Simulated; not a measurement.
Mo12HS24 (cell with a defect)

```yaml
crystal:
  lattice:
    - [3.14953, 5.45514, -6.64746]
    - [3.14953, -5.45514, -6.64746]
    - [-6.29905, 0.00000, -6.64746]
  atoms:
    - { symbol: Mo, position: [0.67062, 0.66466, 0.67101] }
    - { symbol: Mo, position: [0.33707, 0.32979, 0.33531] }
    - { symbol: Mo, position: [0.50420, 0.99779, 0.50436] }
    - { symbol: Mo, position: [0.50340, 0.49565, 0.00228] }
    - { symbol: Mo, position: [0.00334, 0.49725, 0.50132] }
    - { symbol: Mo, position: [0.67081, 0.16217, 0.16887] }
    - { symbol: Mo, position: [0.33661, 0.82979, 0.83528] }
    - { symbol: Mo, position: [0.17031, 0.16385, 0.66824] }
    - { symbol: Mo, position: [0.83732, 0.82681, 0.32903] }
    - { symbol: Mo, position: [0.17051, 0.66202, 0.16766] }
    - { symbol: Mo, position: [0.83697, 0.33029, 0.83545] }
    - { symbol: Mo, position: [0.00350, 0.99632, 0.00076] }
    - { symbol: S, position: [0.42610, 0.58471, 0.75608] }
    - { symbol: S, position: [0.09167, 0.25148, 0.42315] }
    - { symbol: S, position: [0.25944, 0.91852, 0.58921] }
    - { symbol: S, position: [0.25892, 0.41650, 0.08973] }
    - { symbol: S, position: [0.75807, 0.41936, 0.59046] }
    - { symbol: S, position: [0.42568, 0.08400, 0.25799] }
    - { symbol: S, position: [0.09185, 0.75082, 0.92228] }
    - { symbol: S, position: [0.92554, 0.08586, 0.75557] }
    - { symbol: S, position: [0.59229, 0.75261, 0.42549] }
    - { symbol: S, position: [0.92575, 0.58186, 0.25456] }
    - { symbol: S, position: [0.59217, 0.25070, 0.92338] }
    - { symbol: S, position: [0.75791, 0.91786, 0.08645] }
    - { symbol: S, position: [0.24852, 0.40936, 0.58010] }
    - { symbol: S, position: [0.91555, 0.07262, 0.24713] }
    - { symbol: S, position: [0.08073, 0.74241, 0.41210] }
    - { symbol: S, position: [0.08202, 0.24154, 0.91413] }
    - { symbol: S, position: [0.58270, 0.24316, 0.41309] }
    - { symbol: S, position: [0.24814, 0.90784, 0.08053] }
    - { symbol: S, position: [0.91702, 0.57457, 0.74736] }
    - { symbol: S, position: [0.74470, 0.91438, 0.59710] }
    - { symbol: S, position: [0.41513, 0.57508, 0.24719] }
    - { symbol: S, position: [0.74876, 0.40770, 0.08113] }
    - { symbol: S, position: [0.41388, 0.07590, 0.74907] }
    - { symbol: S, position: [0.58058, 0.74103, 0.91654] }
    - { symbol: H, position: [0.70269, 0.96363, 0.73983] }
```

Spin-polarised.

All numbers below come from an electronic-structure code, DFT PBE+D3(BJ), scalar-relativistic, plane waves, PAW.

### Predict the valence pseudo-density, electron localisation function and spin density between the atoms.

S–H (1.42 Å): ρ at the midpoint is about 1.3 e/Å³; the ELF climbs to about 1 towards the hydrogen, as it does in any bond to H; a covalent bond by its length.
Mo–S (2.40 Å): the density is about 0.61 e/Å³ at the midpoint; the ELF peaks at about 0.85 in the valence shell of S, 0.8 Å from its nucleus, and is about 0.45 at the midpoint.
Mo–S (2.40 Å): ρ is about 0.61 e/Å³ halfway; the ELF peaks at about 0.85 in the valence shell of S, 0.8 Å from its nucleus, and is about 0.45 at the midpoint.
Mo–S (2.63 Å): the density is about 0.35 e/Å³ at the midpoint; the ELF peaks at about 0.75 in the valence shell of S, 0.8 Å from its nucleus, and drops to about 0.25 between the two atoms.
The largest spin moments sit on Mo: +0.4 μB in one cell of 37 atoms, with smaller moments on other sites: H (up to +0.07 μB): with much of the spin spread outside that site. The cell of the calculation (37 atoms) carries 1.0 μB of net spin moment.

### Does the calculation make it a metal, or give it a gap?

It is gapped, with a Kohn–Sham gap of 0.26 eV on the k-point mesh, an upper bound to the gap of this method.

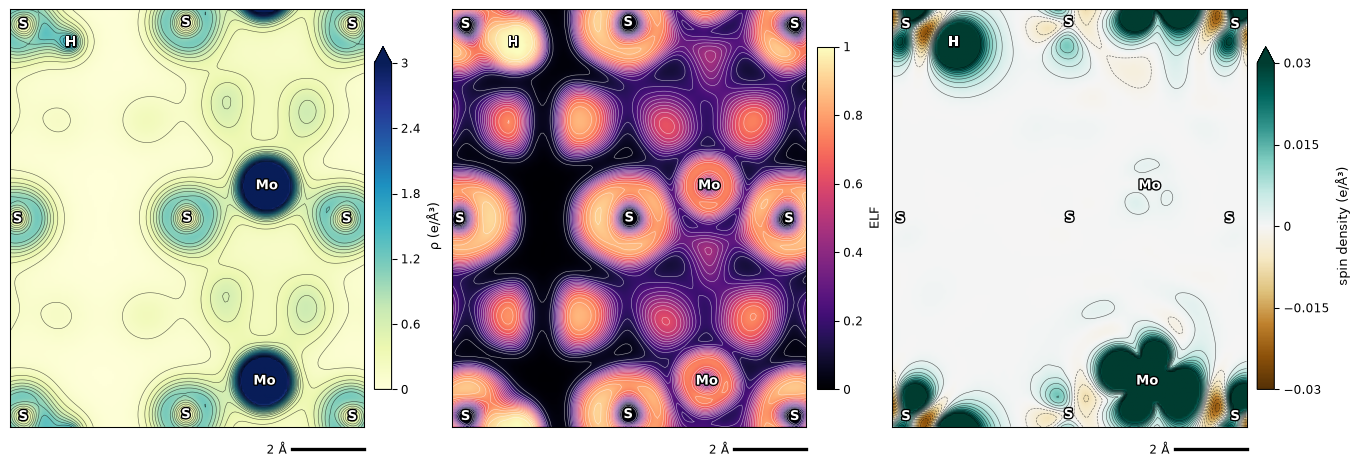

Computed valence pseudo-density, electron localisation function and spin density on the (110) plane of the calculation cell, in this order. 

In a PAW calculation such maps are meaningful between the atoms, not at the nuclei.

Run time: the PBE+D3(BJ) relaxation behind this (37 atoms in its input) took 25 min (wall time) on 4 threads of Arm Neoverse V1, with a peak memory of 3 GiB. The command was `dft run input.yaml --threads 4 --pin off --max-ram 10240MiB --backend cpu --events-out ev --progress --plain --runs-dir out`. The host was shared, and the program was a development build.
